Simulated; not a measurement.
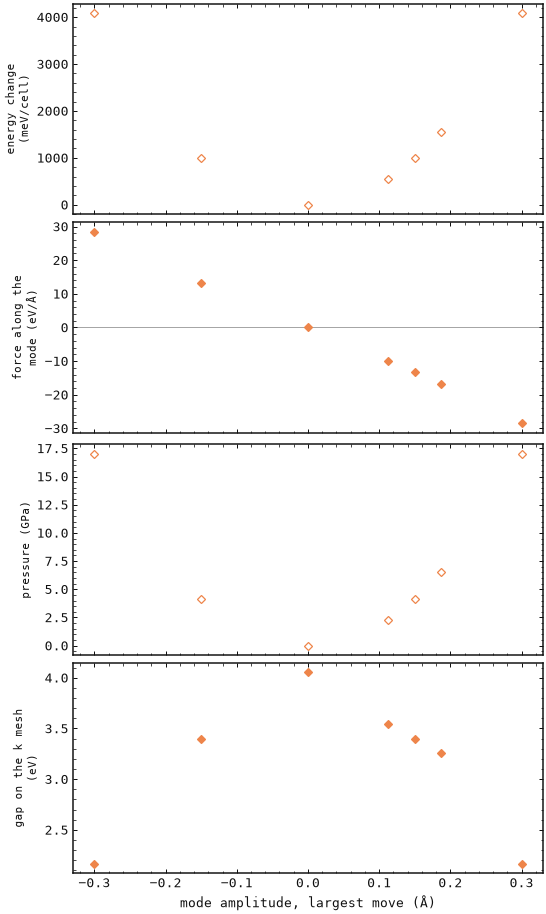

The figure shows the energy change, force along the mode, pressure and gap on the k mesh against mode amplitude for ZrO₂, space group P4_2/nmc (No. 137).

Structure:
```xyz
6
Lattice="3.6211 0.0000 0.0000 0.0000 3.6211 0.0000 0.0000 0.0000 5.2825" Properties=species:S:1:pos:R:3 pbc="T T T"
Zr    0.0000    0.0000    0.0000
Zr    1.8105    1.8105    2.6412
O     0.0000    1.8105    1.0184
O     0.0000    1.8105    3.6596
O     1.8105    0.0000    1.6228
O     1.8105    0.0000    4.2641
```

Displacement pattern for amplitude 1 (x, y, z for each atom, in the order of the cell):
```json
{"atom": "Zr1", "x": "0.00", "y": "0.00", "z": "-0.21"}
{"atom": "Zr2", "x": "0.00", "y": "0.00", "z": "0.21"}
{"atom": "O3", "x": "0.00", "y": "0.00", "z": "1.00"}
{"atom": "O4", "x": "0.00", "y": "0.00", "z": "-1.00"}
{"atom": "O5", "x": "0.00", "y": "0.00", "z": "-1.00"}
{"atom": "O6", "x": "0.00", "y": "0.00", "z": "1.00"}
```

How it was computed, with an electronic-structure code: a normal mode of the cell frozen into a crystal at growing amplitude, by plane-wave density functional theory with PAW datasets, free energies less that of the undisturbed cell, pressure positive in compression; scalar-relativistic. Level: PBE, no spin polarisation.

```
       setting                   value
   wave cutoff                  420 eV
        k mesh                   6×6×4
   occupations                Gaussian
smearing width                 0.05 eV
       k shift  (0, 0, 0) (mesh steps)
         start                 relaxed
```

The points at mode amplitude −0.225, −0.075, 0.15 and 0.3 follow from computed ones by symmetry.

The points at mode amplitude −0.2250 Å, −0.0750 Å, 0.0375 Å, 0.0750 Å, 0.2250 Å and 0.2625 Å are left out of the plot. What values does the calculation give there?

```json
{"mode amplitude, largest move (Å)": "-0.2250", "energy change (meV/cell)": "2254.4", "force along the mode (eV/Å)": "20.5", "pressure (GPa)": "9.4", "gap on the k mesh (eV)": "2.951"}
{"mode amplitude, largest move (Å)": "-0.0750", "energy change (meV/cell)": "245.7", "force along the mode (eV/Å)": "6.6", "pressure (GPa)": "1.0", "gap on the k mesh (eV)": "3.713"}
{"mode amplitude, largest move (Å)": "0.0375", "energy change (meV/cell)": "61.3", "force along the mode (eV/Å)": "-3.3", "pressure (GPa)": "0.3", "gap on the k mesh (eV)": "3.884"}
{"mode amplitude, largest move (Å)": "0.0750", "energy change (meV/cell)": "245.7", "force along the mode (eV/Å)": "-6.6", "pressure (GPa)": "1.0", "gap on the k mesh (eV)": "3.713"}
{"mode amplitude, largest move (Å)": "0.2250", "energy change (meV/cell)": "2254.4", "force along the mode (eV/Å)": "-20.5", "pressure (GPa)": "9.4", "gap on the k mesh (eV)": "2.951"}
{"mode amplitude, largest move (Å)": "0.2625", "energy change (meV/cell)": "3095.5", "force along the mode (eV/Å)": "-24.4", "pressure (GPa)": "12.9", "gap on the k mesh (eV)": "2.546"}
```

Run times: 9 of the runs behind this (PBE single point; inputs of 6 atoms) took 1.1 to 5.4 s of wall time each (median 4.2 s), on 2 threads of Intel Xeon Platinum 8375C (Ice Lake) or Intel Xeon Platinum 8488C (Sapphire Rapids). Launch command: `dft run input.yaml --threads 2 --pin off --max-ram 5120MiB --backend cpu --events-out ev --progress --plain --runs-dir out`. The hosts were shared, and the program was a development build.
